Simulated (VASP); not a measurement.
The compound is TePt (space group P6_3/mmc, No. 194), taken as the geometry relaxed with VASP Kohn-Sham DFT of a periodic cell, MS2, VASP PAW PBE potentials, recommended (VASP).

Space group P6_3/mmc (No. 194). a = 4.212 Å, b = 4.212 Å, c = 5.515 Å, α = 90.00°, β = 90.00°, γ = 120.00°
```csv
atom,site,symmetry,x,y,z
Pt,2a,-3m.,0.0000,0.0000,0.0000
Te,2c,-6m2,0.3333,0.6667,0.2500
```

Describe the stacking along c, naming the columns A, B, C as they first turn up.

Pt(A) – Te(B) – Pt(A) – Te(C) (four layers in 5.51 Å).

Te layers alone: BC, the hexagonal close-packed type.

Pt: two octahedral sites, counted in one hexagonal cell.

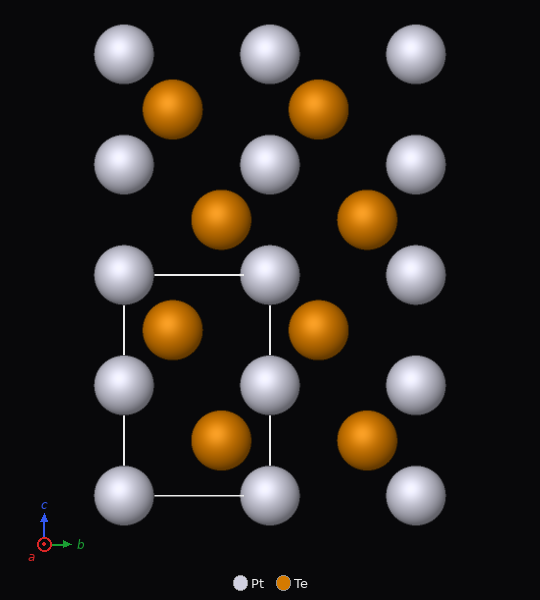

Projection along an edge of the hexagonal mesh, stacking direction c upwards. Every atom sits on one of the three columns of the mesh; call them A, B, C in the order in which they first turn up. The sequence starts with the first layer at or above the cell's origin.

The MS2 cell relaxation behind this (4 atoms in its input) took 20 min of wall time on one MPI rank of Intel Xeon Platinum 8259CL (Skylake/Cascade Lake). Launch command: `mpirun -np 1 vasp_std > vasp.out`. The host was shared with other jobs.
